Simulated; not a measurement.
Convergence test: the k-point mesh is varied and all else is held.
- system: AlGa₃N₄ (P-43m, 8 atoms in the cell)
- method: unnamed code, DFT PBE, scalar-relativistic, plane waves, PAW; cutoff 420 eV, Gaussian smearing of 0.02 eV
ΔE is the free energy less its value at the densest setting, 8×8×8.
Dashed lines or grey bands mark the tolerance: 1 meV/atom.
On logarithmic panels, open markers lie below the reference value and filled ones above.
Values: 1×1×1, 2×2×2, 4×4×4, 6×6×6 and 8×8×8.

**How do the results converge (to 1 meV/atom)?**

The free energy is within 1 meV/atom of the densest setting's value from 4×4×4 on. It is off by 920 meV/atom at 1×1×1 and 26 meV/atom at 2×2×2. The system has a gap, so the error falls steeply with the mesh.

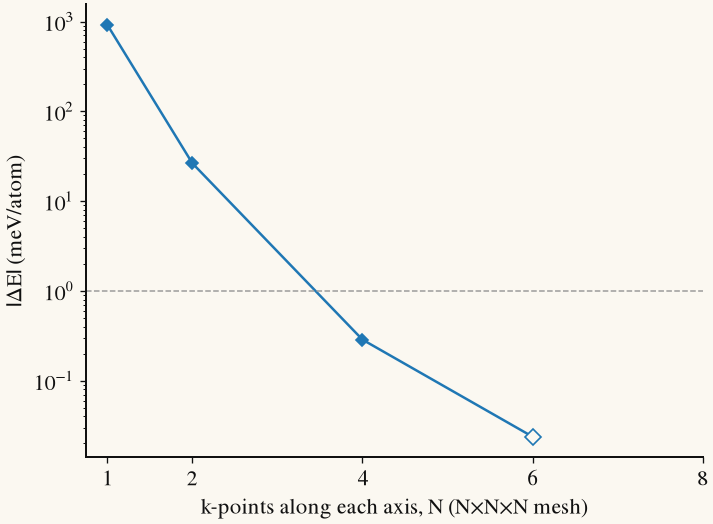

Run times: 5 timed runs behind this (PBE single point; inputs of 8 atoms) needed 0.6 to 4.6 s of wall time each (median 1.4 s), on 2 threads of Intel Xeon at 2.7 GHz. The hosts were shared, and the program was a development build.
